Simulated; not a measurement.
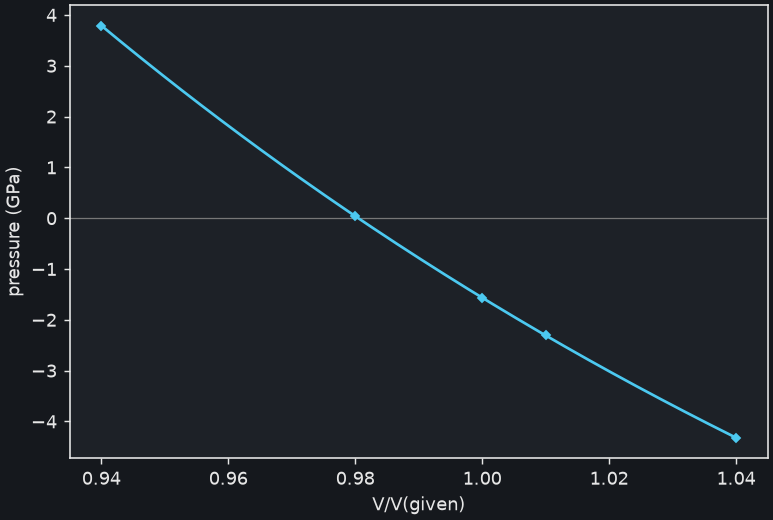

The plot gives the computed pressure against V/V(given) for YAs, space group Fm-3m (No. 225).

Starting cell:
```yaml
crystal:
  lattice:
    - [0.00000, 2.89300, 2.89300]
    - [2.89300, 0.00000, 2.89300]
    - [2.89300, 2.89300, 0.00000]
  atoms:
    - { symbol: Y, position: [0.00000, 0.00000, 0.00000] }
    - { symbol: As, position: [0.50000, 0.50000, 0.50000] }
```

Method: periodic Kohn-Sham DFT of a crystal at fixed atoms, scaled to the stated factor times the given cell; pressure positive in compression. Level: PBEsol.

method frozen-core PAW; relativity scalar; k mesh 12×12×12; occupations Fermi–Dirac; smearing width 0.05 eV; wave cutoff 420 eV; PAW set soft_2.

V(given) is 24.21 Å³/atom.

Tabulate the plotted points.

```csv
V/V(given),pressure (GPa)
0.94,3.790
0.98,0.040
1.00,-1.565
1.01,-2.308
1.04,-4.321
```

Caveats: PAW files made with PBE.

Timing: 5 timed runs behind this (inputs of 2 atoms) needed 4.9 to 15 s of wall time each (median 5.9 s), on one thread of Arm Neoverse V1. The hosts were shared, so the times are rough. The program was a development build.
